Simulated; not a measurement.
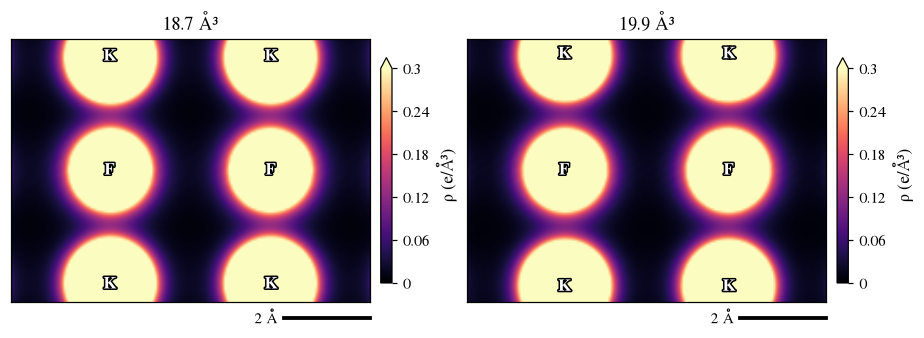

KF. The valence electron density of cells scaled evenly to different volumes (given per atom above each panel), on the (101̄) plane of each (indices in the axes of the cell below), at one length scale and on one colour scale.

Level of theory: DFT PBE, scalar-relativistic, plane waves, PAW.

In a PAW calculation such maps are meaningful between the atoms, not at the nuclei.

The largest cell:

```
CELL_PARAMETERS angstrom
0.00000 2.70937 2.70937
2.70937 0.00000 2.70937
2.70937 2.70937 0.00000
ATOMIC_POSITIONS crystal
K 0.00000 0.00000 0.00000
F 0.50000 0.50000 0.50000
```

| volume (Å³/atom) | K–F contact in the plane (Å) | ρ at its midpoint (e/Å³) | pressure (GPa) | gap on the mesh (eV) | 
| --- | --- | --- | --- | --- |
| 18.70 | 2.654 | 0.128 | 2.1 | 6.29 | 
| 19.29 | 2.682 | ? | ? | ? | 
| 19.89 | 2.709 | 0.112 | 0.0 | 5.97 | 

### Estimate the missing row, and compare with the calculation.

Over the known rows ln ρ falls by 2.43 per Å of K–F distance (the line through the two), which gives 0.120 e/Å³ at 2.682 Å; the calculation gives 0.120 e/Å³. For the pressure, a straight line in volume between the neighbouring rows gives 1.1 GPa; the calculation gives 1.0. For the gap on the mesh, a straight line in volume between the neighbouring rows gives 6.13 eV; the calculation gives 6.12.

Run times: 3 timed runs behind this (PBE single point; inputs of 2 atoms) needed 1.5 to 9.4 s of wall time each, on one thread of Arm Neoverse V1. Launch command: `dft run input.yaml --threads 1 --pin off --max-ram 2560MiB --backend cpu --events-out ev --progress --plain --runs-dir out`. The hosts were shared with other jobs. The program was a development build.
